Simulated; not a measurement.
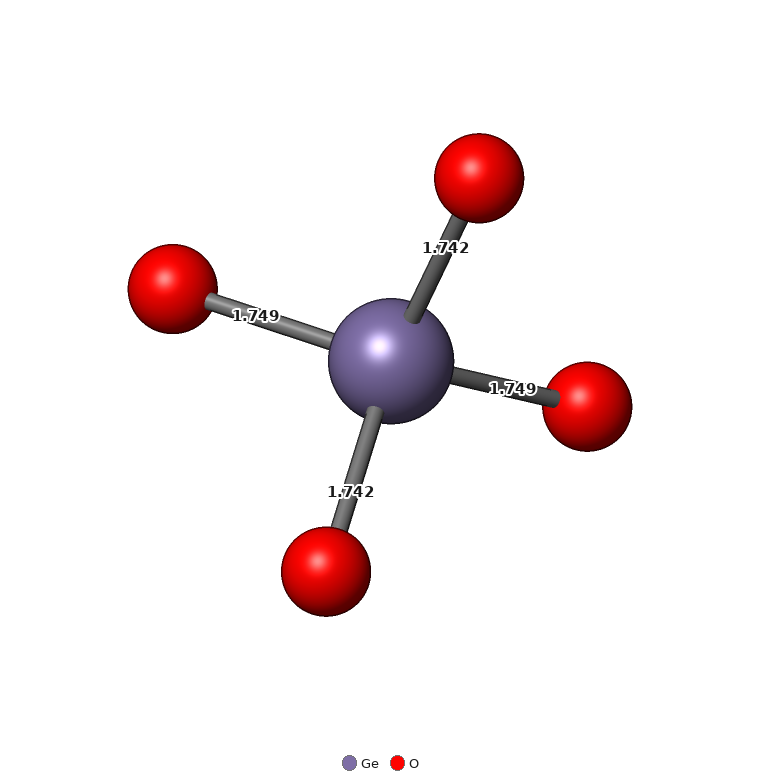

The surroundings of site Ge1 (at 0.451, 0.000, 0.667) in GeO₂ (P3_221), with bond lengths in Å.

The cell is taken from a calculation's input that goes back to an entry of the Crystallography Open Database (an earlier step may have relaxed or displaced it).

```yaml
crystal:
  lattice:
    - [4.98784, 0.00000, 0.00000]
    - [-2.49392, 4.31960, 0.00000]
    - [0.00000, 0.00000, 5.67611]
  atoms:
    - { symbol: Ge, position: [0.45109, 0.00000, 0.66667] }
    - { symbol: Ge, position: [0.00000, 0.45109, 0.33333] }
    - { symbol: Ge, position: [0.54891, 0.54891, 0.00000] }
    - { symbol: O, position: [0.39615, 0.30314, 0.75657] }
    - { symbol: O, position: [0.30314, 0.39615, 0.24343] }
    - { symbol: O, position: [0.69686, 0.09301, 0.42324] }
    - { symbol: O, position: [0.60385, 0.90699, 0.91009] }
    - { symbol: O, position: [0.90699, 0.60385, 0.08991] }
    - { symbol: O, position: [0.09301, 0.69686, 0.57676] }
```

Bond valence s = exp((R0 − d)/b), R0 fitted to published crystal structures with b = 0.37 Å; R0 in Å: Ge4+–O 1.738.

Question: Calculate the bond-valence sum of Ge1 from the bonds drawn.

Answer: 2 × 0.989 + 2 × 0.971 = 3.92 v.u., against a formal valence of 4: a close match.

Question: And over the whole structure?

Answer:
```json
{"site": "Ge1", "x, y, z": "0.451, 0.000, 0.667", "formal valence": "+4", "bond-valence sum": "3.99", "difference": "-0.01"}
{"site": "O1", "x, y, z": "0.396, 0.303, 0.757", "formal valence": "−2", "bond-valence sum": "2.00", "difference": "0.00"}
```

These sums include all anions within 5 Å. The global instability index (root mean square of the differences over all atoms) is 0.01 v.u.: little strain. The cell was not relaxed for this table, and a volume that is off by a few per cent shifts all sums together.

The r2SCAN single point behind this (9 atoms in its input) took 2.2 min of wall time on 2 threads of Arm Neoverse V2, with a peak memory of 1.1 GiB. Command: `dft run input.yaml --threads 2 --pin off --max-ram 6144MiB --backend cpu --events-out ev --progress --plain --runs-dir out`. The host was shared, so the time is rough. The program was a development build.
